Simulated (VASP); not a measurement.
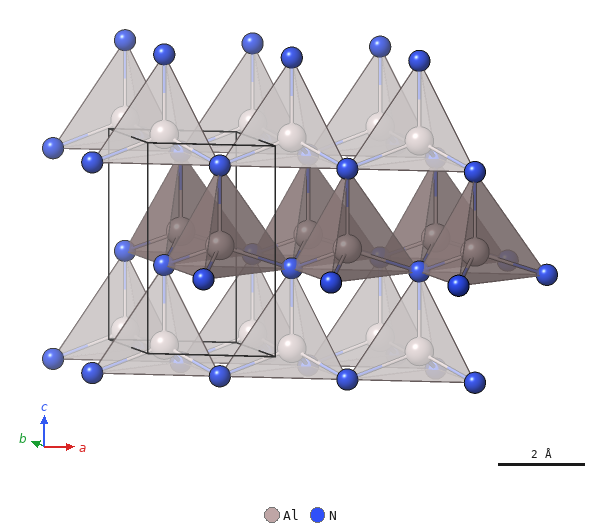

Figure 1. The input geometry (polyhedral view of the cell of the calculation, repeated 3 × 2 × 1, seen slightly off an axis; polyhedra are completed across the faces of the cell).

**AlN: band-structure calculation**

AlN (P6₃mc, 4 atoms in the cell), computed with DFT, PBE, plane waves, PAW (VASP 6.6.1).

The structure derives from an entry of the Crystallography Open Database. The geometry comes from this level: r2SCAN (a point of a series of strains). It belongs to a series of runs on one base structure; here: biaxial_xy strain -1.3%.

**OSZICAR**
```
N       E                     dE             d eps       ncg     rms          rms(c)
DAV:   1     0.427651212517E+02    0.42765E+02   -0.73760E+03  2432   0.899E+02
DAV:   2    -0.310623836074E+02   -0.73828E+02   -0.68029E+02  3392   0.190E+02
DAV:   3    -0.345621826642E+02   -0.34998E+01   -0.34910E+01  3080   0.430E+01
DAV:   4    -0.345827137514E+02   -0.20531E-01   -0.20530E-01  3016   0.371E+00
DAV:   5    -0.345829787156E+02   -0.26496E-03   -0.26496E-03  3088   0.423E-01    0.124E+01
DAV:   6    -0.297091862606E+02    0.48738E+01   -0.10700E+01  2888   0.239E+01    0.425E+00
DAV:   7    -0.297274363835E+02   -0.18250E-01   -0.71368E-01  2624   0.594E+00    0.300E+00
DAV:   8    -0.297195481139E+02    0.78883E-02   -0.57898E-02  2832   0.220E+00    0.543E-01
DAV:   9    -0.297148710721E+02    0.46770E-02   -0.11862E-02  3144   0.802E-01    0.238E-01
DAV:  10    -0.297154660761E+02   -0.59500E-03   -0.21118E-03  2720   0.291E-01    0.126E-01
DAV:  11    -0.297153897331E+02    0.76343E-04   -0.17072E-04  2864   0.100E-01    0.307E-02
DAV:  12    -0.297153925529E+02   -0.28198E-05   -0.10835E-05  2696   0.264E-02    0.753E-03
DAV:  13    -0.297153923272E+02    0.22573E-06   -0.37128E-06  2880   0.149E-02    0.535E-03
DAV:  14    -0.297153923422E+02   -0.14974E-07   -0.29345E-07  2792   0.459E-03
   1 F= -.29715392E+02 E0= -.29715392E+02  d E =-.167657E-11
       N       E                     dE             ncg
DAV:   1     0.181275351484E+04   -0.23520E+04      192
DAV:   2     0.142832419521E+04   -0.38443E+03      288
DAV:   3     0.141174140659E+04   -0.16583E+02      224
DAV:   4     0.141163729875E+04   -0.10411E+00      240
DAV:   5     0.141163582874E+04   -0.14700E-02      232
DAV:   6     0.141163579628E+04   -0.32461E-04      248
DAV:   7     0.141163579540E+04   -0.87529E-06      232
DAV:   8     0.141163579538E+04   -0.24171E-07      208
```

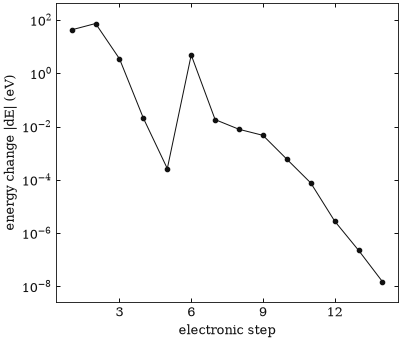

Figure 2. Convergence of the self-consistent field: energy change |dE| against the electronic step. It takes 14 electronic steps. The density is held fixed in the first few steps, and dE rises again when its update begins.

**Parts of OUTCAR**
```
k-points           NKPTS =     76   k-points in BZ     NKDIM =     76   number of bands    NBANDS=     16

   NELECT =      16.0000    total number of electrons

   dimension x,y,z NGX =    24 NGY =   24 NGZ =   40
   dimension x,y,z NGXF=    48 NGYF=   48 NGZF=   80

  energy-cutoff  :      520.00
  volume of cell :       40.57
      direct lattice vectors                 reciprocal lattice vectors
     3.067550152  0.000000000  0.000000000     0.325993040  0.188212170  0.000000000
    -1.533775076  2.656576359  0.000000000    -0.000000000  0.376424339  0.000000000
     0.000000000  0.000000000  4.978588551     0.000000000  0.000000000  0.200860141

 k-points in reciprocal lattice and weights: KPOINTS created by Atomic Simulation Env
   0.00000000  0.00000000  0.00000000       0.001
   0.08333333 -0.00000000  0.00000000       0.007
   0.16666667 -0.00000000  0.00000000       0.007
   0.25000000 -0.00000000  0.00000000       0.007
   0.33333333 -0.00000000  0.00000000       0.007
   0.41666667 -0.00000000  0.00000000       0.007
   0.50000000 -0.00000000  0.00000000       0.003
   0.08333333  0.08333333  0.00000000       0.007
   0.16666667  0.08333333  0.00000000       0.014
   0.25000000  0.08333333  0.00000000       0.014
   0.33333333  0.08333333  0.00000000       0.014
   0.41666667  0.08333333  0.00000000       0.014
   0.16666667  0.16666667  0.00000000       0.007
   0.25000000  0.16666667  0.00000000       0.014
   0.33333333  0.16666667  0.00000000       0.014
   0.41666667  0.16666667  0.00000000       0.007
   0.25000000  0.25000000  0.00000000       0.007
   0.33333333  0.25000000  0.00000000       0.014
   0.33333333  0.33333333  0.00000000       0.002
   0.00000000  0.00000000  0.16666667       0.002
   0.08333333 -0.00000000  0.16666667       0.014
   0.16666667 -0.00000000  0.16666667       0.014
   0.25000000 -0.00000000  0.16666667       0.014
   0.33333333 -0.00000000  0.16666667       0.014
   0.41666667 -0.00000000  0.16666667       0.014
   0.50000000 -0.00000000  0.16666667       0.007
   0.08333333  0.08333333  0.16666667       0.014
   0.16666667  0.08333333  0.16666667       0.028
   0.25000000  0.08333333  0.16666667       0.028
   0.33333333  0.08333333  0.16666667       0.028
   0.41666667  0.08333333  0.16666667       0.028
   0.16666667  0.16666667  0.16666667       0.014
   0.25000000  0.16666667  0.16666667       0.028
   0.33333333  0.16666667  0.16666667       0.028
   0.41666667  0.16666667  0.16666667       0.014
   0.25000000  0.25000000  0.16666667       0.014
   0.33333333  0.25000000  0.16666667       0.028
   0.33333333  0.33333333  0.16666667       0.005
   0.00000000  0.00000000  0.33333333       0.002
   0.08333333 -0.00000000  0.33333333       0.014
   0.16666667 -0.00000000  0.33333333       0.014
   0.25000000 -0.00000000  0.33333333       0.014
   0.33333333 -0.00000000  0.33333333       0.014
   0.41666667 -0.00000000  0.33333333       0.014
   0.50000000 -0.00000000  0.33333333       0.007
   0.08333333  0.08333333  0.33333333       0.014
   0.16666667  0.08333333  0.33333333       0.028
   0.25000000  0.08333333  0.33333333       0.028
   0.33333333  0.08333333  0.33333333       0.028
   0.41666667  0.08333333  0.33333333       0.028
   0.16666667  0.16666667  0.33333333       0.014
   0.25000000  0.16666667  0.33333333       0.028
   0.33333333  0.16666667  0.33333333       0.028
   0.41666667  0.16666667  0.33333333       0.014
   0.25000000  0.25000000  0.33333333       0.014
   0.33333333  0.25000000  0.33333333       0.028
   0.33333333  0.33333333  0.33333333       0.005
   0.00000000  0.00000000  0.50000000       0.001
   0.08333333 -0.00000000  0.50000000       0.007
   0.16666667 -0.00000000  0.50000000       0.007
   0.25000000 -0.00000000  0.50000000       0.007
   0.33333333 -0.00000000  0.50000000       0.007
   0.41666667 -0.00000000  0.50000000       0.007
   0.50000000 -0.00000000  0.50000000       0.003
   0.08333333  0.08333333  0.50000000       0.007
   0.16666667  0.08333333  0.50000000       0.014
   0.25000000  0.08333333  0.50000000       0.014
   0.33333333  0.08333333  0.50000000       0.014
   0.41666667  0.08333333  0.50000000       0.014
   0.16666667  0.16666667  0.50000000       0.007
   0.25000000  0.16666667  0.50000000       0.014
   0.33333333  0.16666667  0.50000000       0.014
   0.41666667  0.16666667  0.50000000       0.007
   0.25000000  0.25000000  0.50000000       0.007
   0.33333333  0.25000000  0.50000000       0.014
   0.33333333  0.33333333  0.50000000       0.002

 E-fermi :   6.7728

 k-point     1 :       0.0000    0.0000    0.0000
  band No.  band energies     occupation
      1      -8.9272      2.00000
      2      -6.7470      2.00000
      3       0.2600      2.00000
      4       5.6296      2.00000
      5       5.6296      2.00000
      6       6.2485      2.00000
      7       6.2485      2.00000
      8       6.3523      2.00000
      9      10.8845      0.00000
     10      13.4771      0.00000
     11      17.1913      0.00000
     12      17.9341      0.00000
     13      17.9341      0.00000
     14      19.5613      0.00000
     15      19.9434      0.00000
     16      19.9434      0.00000

 k-point     2 :       0.0833   -0.0000    0.0000
  band No.  band energies     occupation
      1      -8.8345      2.00000
      2      -6.6924      2.00000
      3       0.3693      2.00000
      4       5.2053      2.00000
      5       5.5093      2.00000
      6       5.8332      2.00000
      7       6.2341      2.00000
      8       6.3178      2.00000
      9      11.2949      0.00000
     10      13.8491      0.00000
     11      16.8071      0.00000
     12      17.2858      0.00000
     13      18.2005      0.00000
     14      19.5234      0.00000
     15      19.8176      0.00000
     16      19.9926      0.00000

 k-point     3 :       0.1667   -0.0000    0.0000
  band No.  band energies     occupation
      1      -8.5642      2.00000
      2      -6.5421      2.00000
      3       0.6915      2.00000
      4       4.1681      2.00000
      5       4.9410      2.00000
      6       5.2277      2.00000
      7       6.1619      2.00000
      8       6.1939      2.00000
      9      12.1355      0.00000
     10      14.5251      0.00000
     11      15.7100      0.00000
     12      16.4979      0.00000
     13      18.9199      0.00000
     14      19.0327      0.00000
     15      19.0876      0.00000
     16      19.4741      0.00000

 k-point     4 :       0.2500   -0.0000    0.0000
  band No.  band energies     occupation
      1      -8.1428      2.00000
      2      -6.3408      2.00000
      3       1.2077      2.00000
      4       2.9533      2.00000
      5       3.9462      2.00000
      6       4.9050      2.00000
      7       5.9406      2.00000
      8       6.0310      2.00000
      9      12.8194      0.00000
     10      14.2215      0.00000
     11      14.6680      0.00000
     12      16.8356      0.00000
     13      18.2539      0.00000
     14      18.6266      0.00000
     15      18.7890      0.00000
     16      20.0957      0.00000

 k-point     5 :       0.3333   -0.0000    0.0000
  band No.  band energies     occupation
      1      -7.6245      2.00000
      2      -6.1678      2.00000
      3       1.8599      2.00000
      4       1.8878      2.00000
      5       3.0481      2.00000
      6       4.6248      2.00000
      7       5.5160      2.00000
      8       5.8874      2.00000
      9      12.8370      0.00000
     10      13.1598      0.00000
     11      14.6339      0.00000
     12      17.0389      0.00000
     13      18.0378      0.00000
     14      18.4734      0.00000
     15      18.7627      0.00000
     16      21.2318      0.00000

 [... the levels of 70 k-points are left out ...]

 k-point    76 :       0.3333    0.3333    0.5000
  band No.  band energies     occupation
      1      -6.2625      2.00000
      2      -6.2625      2.00000
      3       1.5569      2.00000
      4       1.5569      2.00000
      5       2.4683      2.00000
      6       2.4683      2.00000
      7       5.5743      2.00000
      8       5.5743      2.00000
      9      13.8781      0.00000
     10      13.8781      0.00000
     11      14.3774      0.00000
     12      14.3774      0.00000
     13      18.8138      0.00000
     14      18.8138      0.00000
     15      20.4530      0.00000
     16      20.4530      0.00000

  Total        2.9498655      2.9498655      1.8367146      0.0000000      0.0000000      0.0000000
  in kB      116.4910558    116.4910558     72.5323996      0.0000000      0.0000000      0.0000000
  external PRESSURE =     101.8381704 kB  Pullay stress =       0.0000000 kB

 POSITION                                       TOTAL-FORCE (eV/Angst)
 -----------------------------------------------------------------------------------
     -0.00000      1.77105      0.00155         0.000000      0.000000      0.001030
      1.53378      0.88553      2.49084        -0.000000      0.000000      0.001030
     -0.00000      1.77105      1.89031         0.000000      0.000000     -0.001030
      1.53378      0.88553      4.37961        -0.000000     -0.000000     -0.001030
 -----------------------------------------------------------------------------------
    total drift:                                0.000000      0.000000     -0.000622

  FREE ENERGIE OF THE ION-ELECTRON SYSTEM (eV)
  ---------------------------------------------------
  free  energy   TOTEN  =       -29.7153923422 eV

  energy  without entropy=      -29.7153923421  energy(sigma->0) =      -29.71539234
```

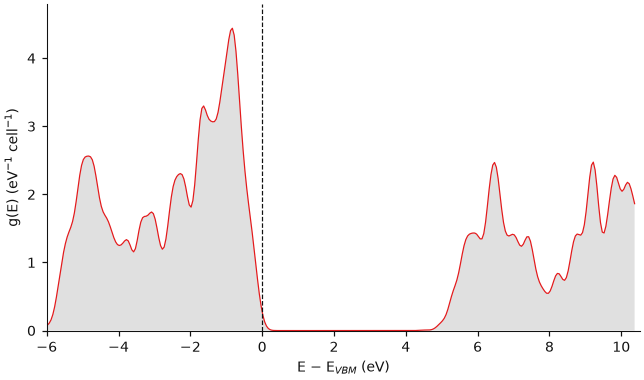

Figure 3. Density of states (the curve is built from the levels of the k mesh with Gaussians 0.3 eV wide, which also blur the band edges), with energies from the valence-band top. There is a gap of 4.53 eV on the k-point mesh. Small ripples come from the finite k-point mesh.

This output came from the following input.

**INCAR**
```
ENCUT = 520.000000
SIGMA = 0.020000
EDIFF = 1.00e-07
GGA = PE
PREC = Accurate
IBRION = -1
ISIF = 2
ISMEAR = -1
NBANDS = 16
NELM = 120
NSW = 0
LASPH = .TRUE.
LCHARG = .TRUE.
LELF = .TRUE.
LWAVE = .FALSE.
LREAL = .FALSE.
```

**KPOINTS**
```
KPOINTS created by Atomic Simulation Environment
0
Gamma
12 12 6
0 0 0
```

**KPOINTS_OPT**
```
special points
6
Reciprocal
0.0000000000 0.0000000000 0.0000000000 1
0.5000000000 0.0000000000 0.0000000000 1
0.3333333333 0.3333333333 0.0000000000 1
0.0000000000 0.0000000000 0.5000000000 1
0.5000000000 0.0000000000 0.5000000000 1
0.3333333333 0.3333333333 0.5000000000 1
```

**POSCAR**
```
Al N
 1.0000000000000000
     3.0675501517259760    0.0000000000288676    0.0000000000000000
    -1.5337750758879880    2.6565763587630706    0.0000000000000000
     0.0000000000000000    0.0000000000000000    4.9785885508999996
 Al  N
   2   2
Cartesian
 -0.0000000000166668  1.7710509058516695  0.0015503035080762
  1.5337750758546547  0.8855254529402685  2.4908445789580753
 -0.0000000000166668  1.7710509058516695  1.8903133458339236
  1.5337750758546547  0.8855254529402685  4.3796076212839230
```

Launch command:
```bash
mpirun -np 1 vasp_std
```

**Key numbers**

```json
{"quantity": "outcome", "value": "converged"}
{"quantity": "space group (tolerance 0.01 Å)", "value": "P6₃mc (186)"}
{"quantity": "electrons treated", "value": "16"}
{"quantity": "free energy", "value": "−29.7154 eV"}
{"quantity": "Fermi energy", "value": "6.773 eV"}
{"quantity": "band gap", "value": "4.53 eV"}
{"quantity": "pressure", "value": "10.18 GPa"}
{"quantity": "largest force (length of the vector)", "value": "0.001 eV/Å"}
{"quantity": "hardware", "value": "1 CPU thread, shared host"}
{"quantity": "wall time", "value": "44 s"}
{"quantity": "peak memory", "value": "0.2 GiB"}
```

**Remarks**

The cell is under a pressure of 10.2 GPa at this level, so it is not at its volume of zero pressure.

Hardware: one MPI rank of Intel Xeon Platinum 8488C. The machine was shared with other jobs.
